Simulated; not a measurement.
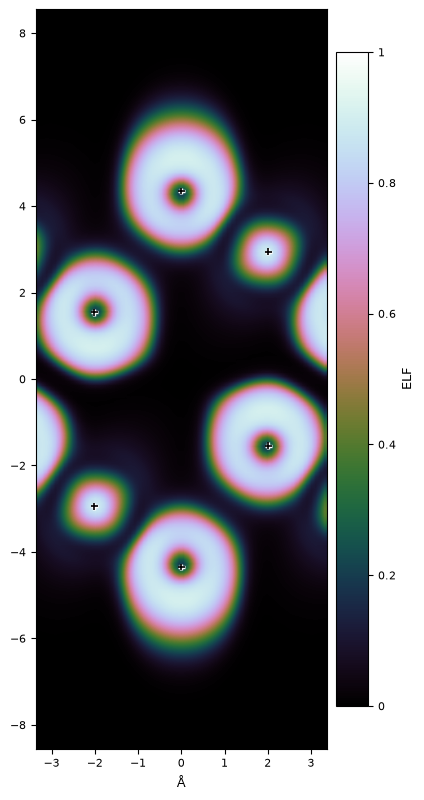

The electron localisation function on a plane through atoms (crosses mark nuclei in the plane).

Computed with an electronic-structure code, DFT PBE+D3(BJ), scalar-relativistic, plane waves, PAW.

Candidates:
A. FeCl₂ (slab), a = 3.48 Å, b = 3.48 Å, c = 23.70 Å, α = 90.00°, β = 90.00°, γ = 120.00°. The program warned that a starting moment wasn't kept; spin-polarised.
B. PF₅, a = 5.66 Å, b = 5.66 Å, c = 6.23 Å, α = 90.00°, β = 90.00°, γ = 120.00°. Space group P6₃/mmc; a structure from a database of computed crystals, not necessarily the ambient phase.

Q: Which candidate gave the map?

A: Candidate A: FeCl₂ on the (110) plane of the calculation cell, a cut from vacuum to vacuum, which holds Cl and Fe. Fe–Cl (2.45 Å): the ELF peaks at about 0.85 in the valence shell of Cl, 0.8 Å from its nucleus, and is about 0.35 at the midpoint.

Time and hardware: of two timed runs behind this (inputs of 6 to 12 atoms), the shorter needed 26 s of wall time and the longer 1.9 min, on 1 to 2 threads of Intel Xeon Platinum 8488C (Sapphire Rapids), where recorded. Some hosts were shared with other jobs. The program was a development build.
